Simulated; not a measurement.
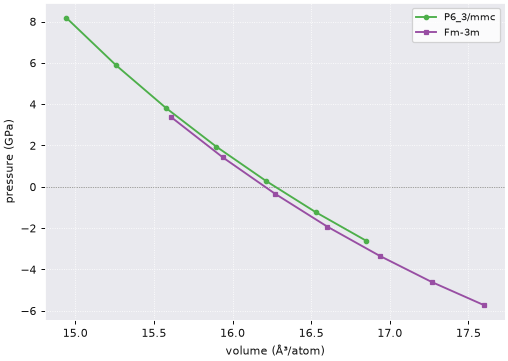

Figure. Pressure against volume, with one curve for each structure, for Al.

Settings that differ: P6_3/mmc: k mesh 11×11×3; Fm-3m: k mesh 11×11×11.

The fitted equilibrium volumes, smallest first, are Fm-3m 16.203, P6_3/mmc 16.269 Å³/atom. The fitted bulk moduli, smallest first, are P6_3/mmc 80.0, Fm-3m 83.4 GPa. For P6_3/mmc, the pressure falls from 8.19 GPa at volume 14.94 Å³/atom to −2.61 GPa at 16.85 Å³/atom, and changes sign near 16.27 Å³/atom. For Fm-3m, the pressure falls from 3.39 GPa at volume 15.61 Å³/atom to −5.73 GPa at 17.60 Å³/atom, and changes sign near 16.21 Å³/atom.

Calculation: plane-wave DFT, no spin polarisation; energies at scaled volumes of the given cell, shape and fractions fixed, counted from the fit's minimum, third-order Birch-Murnaghan fit. Level: PBEsol.

- occupations: Fermi–Dirac
- smearing width: 0.05 eV
- potentials: built-in PAW
- wave cutoff: 420 eV
- density cutoff: 1680 eV

Limits of the calculation: the atomic fractions, and in a volume scan the shape, are frozen while scaling, which makes layered, chain and framework solids too stiff.

Timing: of two timed runs behind this (PBEsol equation of state), the shorter needed 8.9 s of wall time and the longer 9.2 s, on one thread of Intel Xeon at 2.3 GHz. The hosts were shared with other jobs. The program was a development build.
